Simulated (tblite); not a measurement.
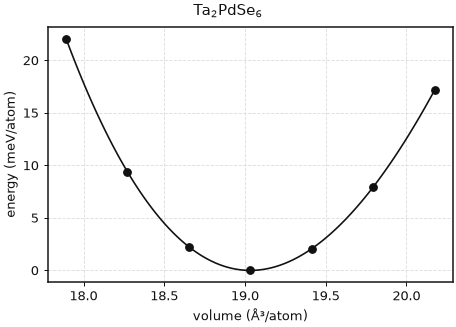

The figure shows the energy against volume for Ta₂PdSe₆, space group C2/m (No. 12).

Cell as given: a = 6.121 Å, b = 6.121 Å, c = 9.549 Å, α = 112.68°, β = 112.68°, γ = 31.51°; 9 atoms.

Calculation (tblite 0.8.0): tight-binding or semiempirical theory, no spin polarisation; energies at scaled volumes of the given cell, shape and fractions fixed, counted from the fit's minimum, third-order Birch-Murnaghan fit. Level: GFN1-xTB.

k mesh 1×1×1; occupations Fermi–Dirac; smearing width 0.05 eV; potentials the method's own minimal valence basis; program settings supercell 2,2,1, atoms in supercell 36.

Give the fitted equation-of-state parameters.

A third-order Birch–Murnaghan fit gives V0 = 19.03 Å³/atom, B0 = 90.8 GPa and B′ = 5.3.

Keep in mind: gamma point supercell; settings unsound, not the property of this crystal; the atomic fractions, and in a volume scan the shape, are frozen while scaling, which makes layered, chain and framework solids too stiff.

The tblite run behind this took 13 s of wall time on one thread of Arm Neoverse V2. The host was shared with other jobs, which can slow a run.
